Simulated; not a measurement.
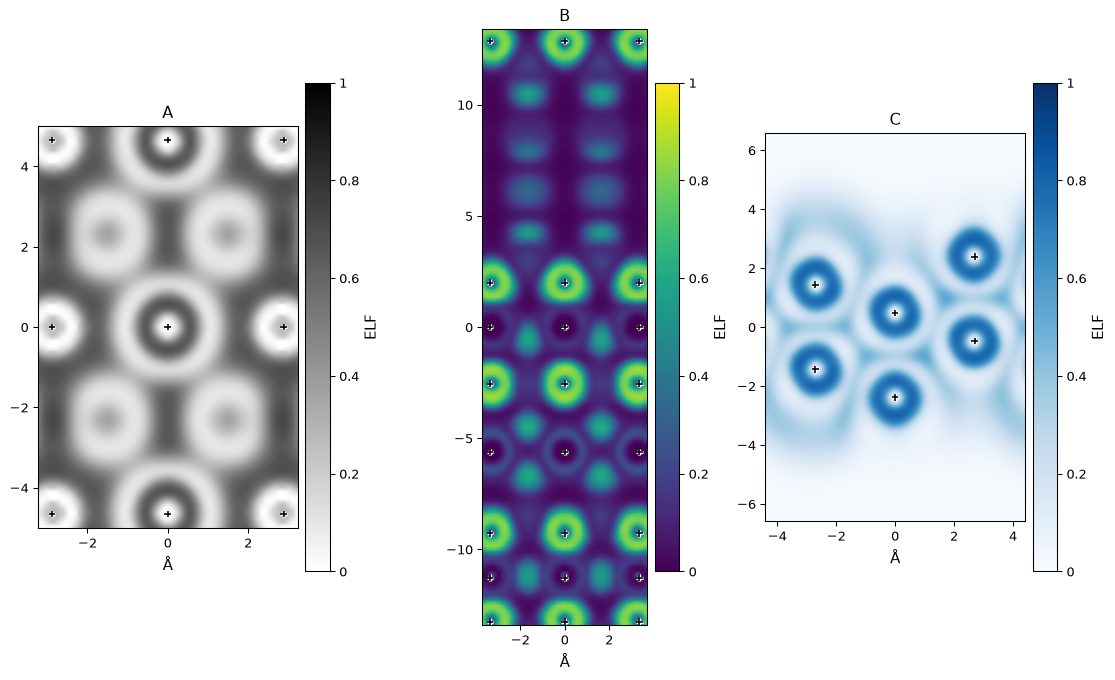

The electron localisation function of 3 systems, each on a plane through atoms (crosses mark nuclei in the plane).

Computed with an electronic-structure code, DFT PBE, scalar-relativistic, plane waves, PAW.

System 1: Ti3Al, the (100) plane of the conventional cell. Space group P6₃/mmc; computed without spin polarisation.

```
Ti Al
1.0
     5.76504    0.00000    0.00000
    -2.88252    4.99267    0.00000
     0.00000    0.00000    4.65743
Ti Al
6 2
Direct
  0.83047 0.16953 0.25000
  0.66094 0.83047 0.75000
  0.83047 0.66094 0.25000
  0.16953 0.83047 0.75000
  0.33906 0.16953 0.25000
  0.16953 0.33906 0.75000
  0.33333 0.66667 0.25000
  0.66667 0.33333 0.75000
```

System 2: ZnInGaO4, the (100) plane of the conventional cell. Space group R3m; a cell that goes back to a database of computed crystals (as listed there, or changed since), not necessarily the ambient phase.

```
Zn In Ga O
1.0
     3.35619    0.00000    0.00000
    -1.67809    2.90654    0.00000
     0.00000    0.00000   26.11104
Zn In Ga O
3 3 3 12
Direct
  0.00000 0.00000 0.21881
  0.66667 0.33333 0.55214
  0.33333 0.66667 0.88547
  0.00000 0.00000 0.00308
  0.66667 0.33333 0.33641
  0.33333 0.66667 0.66974
  0.66667 0.33333 0.12039
  0.33333 0.66667 0.45372
  0.00000 0.00000 0.78705
  0.00000 0.00000 0.29527
  0.66667 0.33333 0.62860
  0.33333 0.66667 0.96194
  0.66667 0.33333 0.04457
  0.33333 0.66667 0.37790
  0.00000 0.00000 0.71123
  0.00000 0.00000 0.12104
  0.66667 0.33333 0.45437
  0.33333 0.66667 0.78770
  0.66667 0.33333 0.19686
  0.33333 0.66667 0.53019
  0.00000 0.00000 0.86353
```

System 3: Nb (slab), the (110) plane of the calculation cell, a cut from vacuum to vacuum. Not relaxed (largest force 1.9 eV/Å).

Q: Which map belongs to which system?

A: Panel A is system 1, Ti3Al: the plane holds Ti and Al. Panel B is system 2, ZnInGaO4: the plane holds Zn, In, Ga and O. Zn–O (2.00 Å): the ELF peaks at about 0.85 in the valence shell of O, 0.6 Å from its nucleus, and is about 0.25 at the midpoint: no localised pair shows between them. Panel C is system 3, Nb: the plane holds Nb. Nb–Nb (2.87 Å): the ELF is about 0.30 at the midpoint.

Wall times: PBE cell relaxation (2 runs, 7 to 8 atoms), 27 to 41 s each on 2 to 4 threads; PBE single point (6 atoms), 41 s on one thread. They ran on various AMD EPYC and Intel Xeon processors. Launch command of the longest: `dft run input.yaml --threads 2 --pin off --max-ram 5120MiB --backend cpu --events-out ev --progress --plain --runs-dir out`. Each time covers all that its run computed. The hosts were shared with other jobs. The program was a development build.
